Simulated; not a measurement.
**W$_{3}$N$_{4}$: density, localisation and related maps**

The calculation's input:

```
crystal:
  lattice:
    - [4.2161367386, 0.0, 0.0]
    - [0.0, 4.2161367386, 0.0]
    - [0.0, 0.0, 4.2161367386]
  atoms:
    - { symbol: W, position: [0.5, 0.5, 0.0] }
    - { symbol: W, position: [0.0, 0.5, 0.5] }
    - { symbol: W, position: [0.5, 0.0, 0.5] }
    - { symbol: "N", position: [0.5, 0.5, 0.5166028771] }
    - { symbol: "N", position: [0.5, 0.0, 0.0] }
    - { symbol: "N", position: [0.0, 0.5, 0.0] }
    - { symbol: "N", position: [0.0, 0.0, 0.5] }
basis:
  ecutwfc: 420
kpoints:
  mp_grid: { grid: [10, 10, 10] }
hamiltonian:
  xc: pbe
scf:
  occupations: { method: gaussian, width: 0.15 }
output:
  forces: true
  stress: true
  eigenvalues: true
  write_density: true
  write_potential: true
  elf: true
  volumetric_format: npy
```

Launched as:

```sh
dft run input.yaml --threads 2 --pin off --max-ram 5120MiB --backend cpu --events-out ev --progress --plain --runs-dir out
```

Below, planes, directions and counts refer to the conventional cell (a = 4.22 Å, b = 4.22 Å, c = 4.22 Å, α = 90.00°, β = 90.00°, γ = 90.00°).

Space group P4mm; changed on purpose from its base cell (atom 4 (N) moved +0.070 A along Cartesian [0 0 1]); not relaxed (largest force 1.2 eV/Å).

The calculation used DFT PBE, scalar-relativistic, plane waves, PAW.

In a PAW calculation such maps are meaningful between the atoms, not at the nuclei.

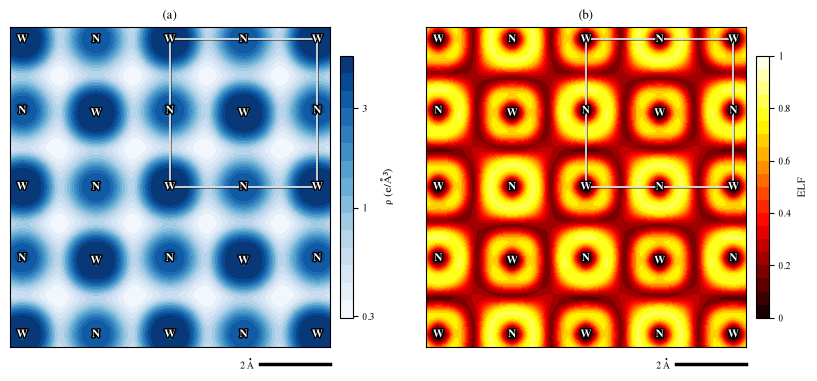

Figure 1. (a) valence charge density (pseudo); (b) electron localisation function on the (010) plane of the conventional cell.

### Read the bonding off the picture.

- The plane passes through W and N nuclei.
- W–N (2.04 Å): the density is about 0.83 e/Å³ at the midpoint; the ELF peaks at about 0.80 in the valence shell of N, 0.6 Å from its nucleus, and is about 0.20 at the midpoint.
- W–N (2.11 Å): ρ at the midpoint is about 0.7 e/Å³; the ELF peaks at about 0.80 in the valence shell of N, 0.6 Å from its nucleus, and is about 0.20 at the midpoint.
- W–N (2.18 Å): ρ is about 0.56 e/Å³ halfway; the ELF peaks at about 0.80 in the valence shell of N, 0.6 Å from its nucleus, and is about 0.15 at the midpoint.
- Between the atoms the lowest density in this plane is 0.3 e/Å³.
- The features right at W lie inside the PAW spheres, where the map follows smoothed inner orbitals and isn't to be read closely.

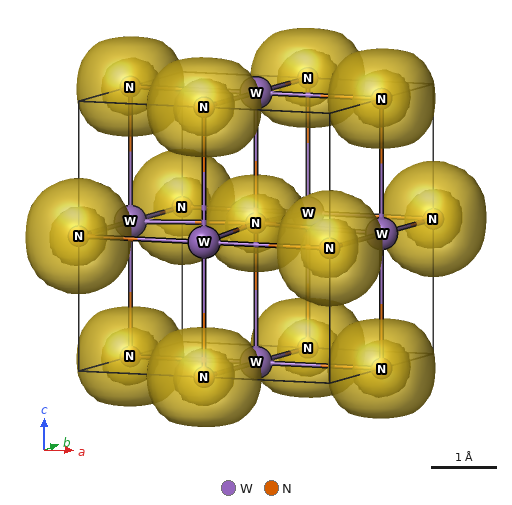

Figure 2. Isosurface of the electron localisation function at 0.7 (yellow), seen slightly off an axis. Only the valence region is drawn (cores and ρ < 0.01 e/Å³ removed). Sticks mark near contacts.

### Where are the electrons localised?

The surface consists of four regions wrapped around N (the valence shell of each), counted in one cell of 7 atoms. Regions shared between cells count once.

### Does the calculation give a band gap?

It has no gap at the Fermi level in this calculation; for some compounds with open d or f shells that is a failure of the functional, or of the magnetic order tried, and not a property.

Run time: the PBE single point behind this (7 atoms in its input) took 9.6 s of wall time on 2 threads of Intel Xeon 6975P-C (Granite Rapids), with a peak memory of 0.56 GiB. The host was shared with other jobs. The program was a development build.
